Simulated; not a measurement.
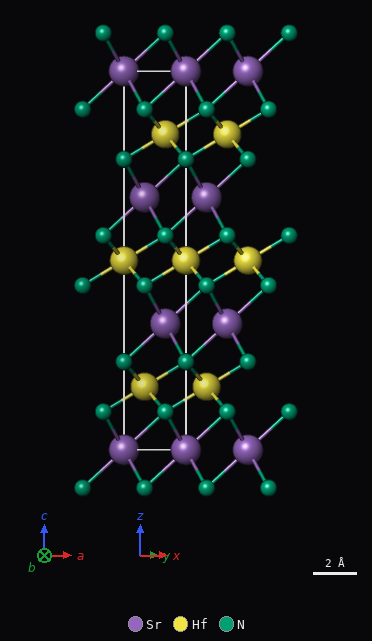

A crystal of SrHfN2 (R-3m): the ratio of the cell's length along z to its lengths across, counted as 1 for the reference, is changed at fixed volume (a c/a path), with the atoms kept at their fractional coordinates. x, y and z are the Cartesian axes of the input. The picture shows the reference cell. Style: ball-and-stick. Shown: the conventional cell (3 times the calculation's cell), repeated 2 × 2 × 1 with one cell outlined, along the b axis. Lengths and directions refer to the drawn axes.

Theory: DFT PBEsol, scalar-relativistic, plane waves, PAW. Set-up: plane-wave cutoff 420 eV; k-point mesh 15 × 15 × 15; occupations gaussian; smearing width 0.03 eV; no spin polarisation. Energies (free energies at the smearing named) are counted from the cell as listed in its source, which wasn't relaxed.

```
Sr Hf N
1.0
     1.67836    0.96900    5.92203
    -1.67836    0.96900    5.92203
     0.00000   -1.93801    5.92203
Sr Hf N
1 1 2
Cartesian
  0.0000 0.0000 0.0000
  0.0000 0.0000 8.8830
  0.0000 0.0000 4.1330
  0.0000 0.0000 13.6331
```

> Predict the energy profile (the relative ratio: 0.80, 0.85, 0.92, 0.96, 1.00, 1.05, 1.10, 1.20, 1.30).

```tsv
axial ratio over its reference value	E − E(ref) (meV/atom)
0.80	305
0.85	177
0.92	51
0.96	13
1.00	0
1.05	20
1.10	79
1.20	302
1.30	630
```

Of the computed points the lowest is at the relative ratio 1.00, 0 meV/atom. At the ends of the scan the energy is 305 meV/atom (0.80) and 630 meV/atom (1.30). The unrelaxed reference is under a pressure of −5.1 GPa. The distortion keeps the space group R-3m. At the relative ratio 1.30 the cell of the drawing goes a 3.357 → 3.076 Å, b 3.357 → 3.076 Å, c 17.766 → 21.162 Å. The band gap on the mesh, 0.25 eV in the reference, closes at 1.10, 1.20, 1.30.

As a plot:

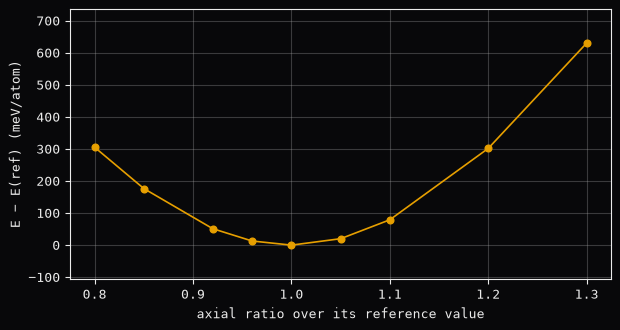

Run times: 9 of the runs behind this (PBEsol single point; inputs of 4 atoms) took 7.8 to 11 s of wall time each (median 8.3 s), on one thread (processor not recorded). The program was a development build.
